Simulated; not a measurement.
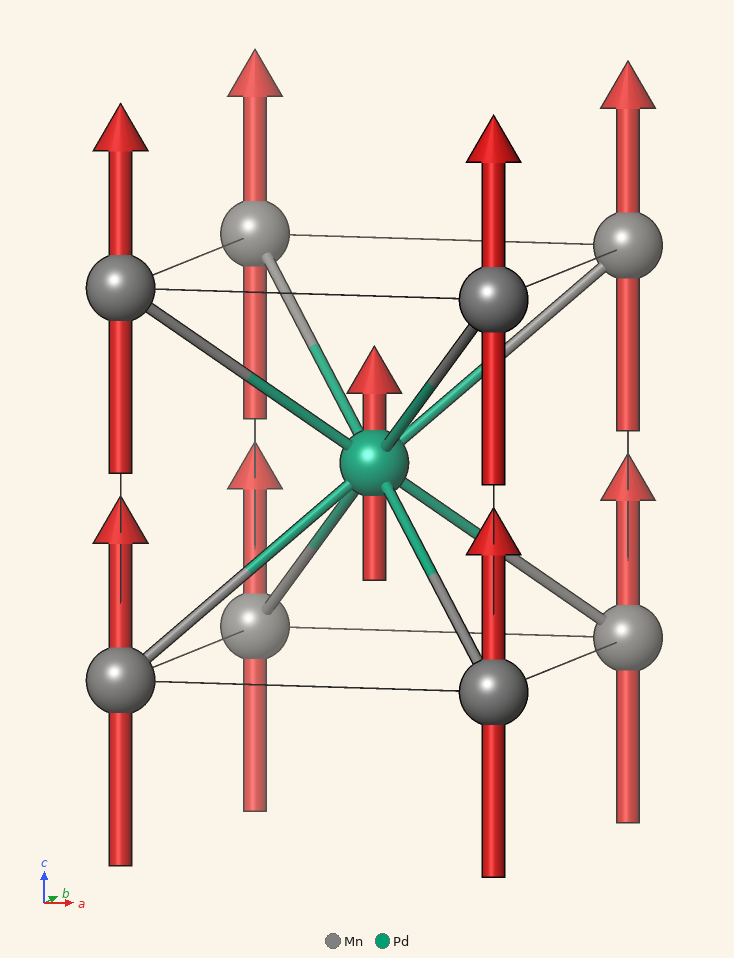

Drawn in the ball-and-stick manner and seen slightly off an axis. Atoms at the boundary of the simulation cell (the box) are drawn once for each face, edge or corner they touch. Arrows are the site magnetic moments above 0.25 μB; longer means larger, and red and blue are up and down (without spin-orbit coupling the axis itself is arbitrary).

This is the state reached for MnPd. The numbers come from DFT PBE, scalar-relativistic, plane waves, PAW, using a 420 eV plane-wave basis, k-point mesh 14×14×14, Gaussian smearing of 0.1 eV, collinear spins.

Read the magnetic state from the picture.

Ferromagnetic (within this cell). Site moments: 1 Mn +4.0 μB and 1 Pd +0.4 μB. The net spin moment of the whole cell is 4.5 μB.

The cell started as a structure listed in the Materials Project. The cell was then strained or its atoms displaced on purpose. It was run through an electronic-structure code as a DFT input.

Time and hardware: the PBE single point behind this (2 atoms in its input) took 75 s on one thread (processor not recorded). The program was a development build.
